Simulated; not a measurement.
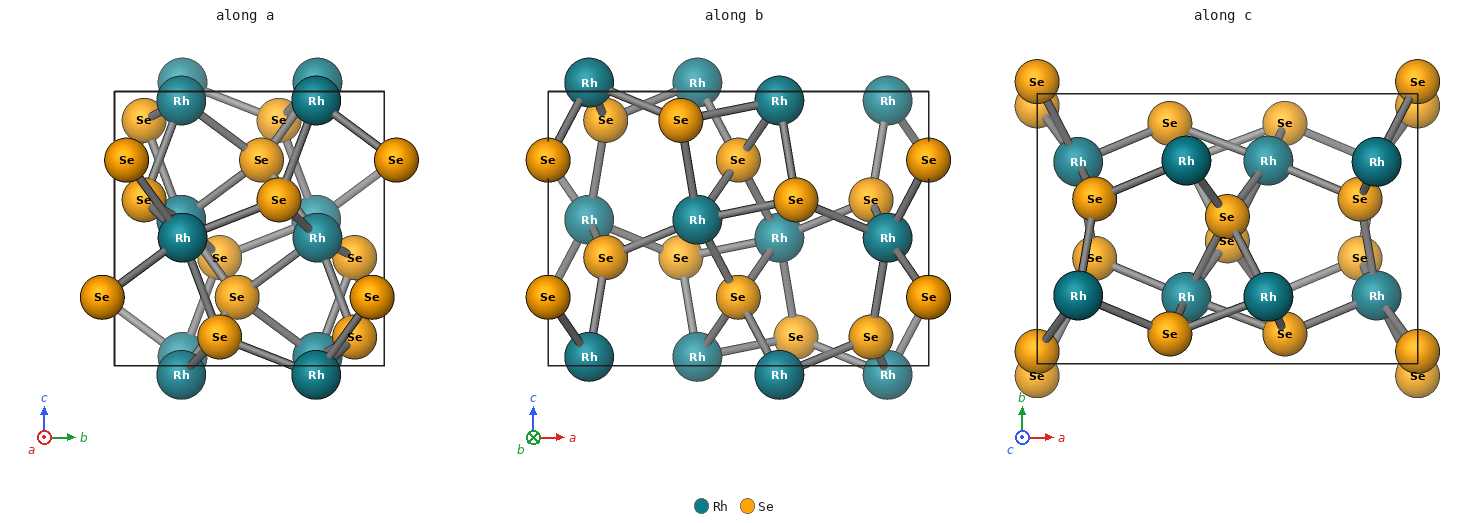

Ball-and-stick drawing of the structure, looking along the a axis, along the b axis and along the c axis. One conventional unit cell is outlined, and atoms on its boundary appear in each equivalent place.

The cell is given by a = 9.00 Å, b = 6.38 Å, c = 6.49 Å, α = 90.00°, β = 90.00°, γ = 90.00°.

Treated as bonds: Rh–Se up to 3.13 Å (cut-off distances).

Formula?

Rh2Se3. The cell holds 8 Rh, 12 Se, counting shared atoms by their share.

Name the space group.

Pbcn (No. 60), with Rh on 8d, Se on 8d and Se on 4c.

What are the neighbours of Se?

Four Rh at about 2.5 to 2.6 Å.

Is the bonded network molecular, chain-like, layered or three-dimensional?

The bonds build a three-dimensional framework.

It goes back to a structure listed in the Materials Project. The picture shows the end point of a geometry optimisation with DFT PBE, scalar-relativistic, plane waves, PAW.

The PBE cell relaxation behind this (20 atoms in its input) took 7.2 min on 4 threads of Arm Neoverse V1, with a peak memory of 3.3 GiB. The host was shared with other jobs. The program was a development build.
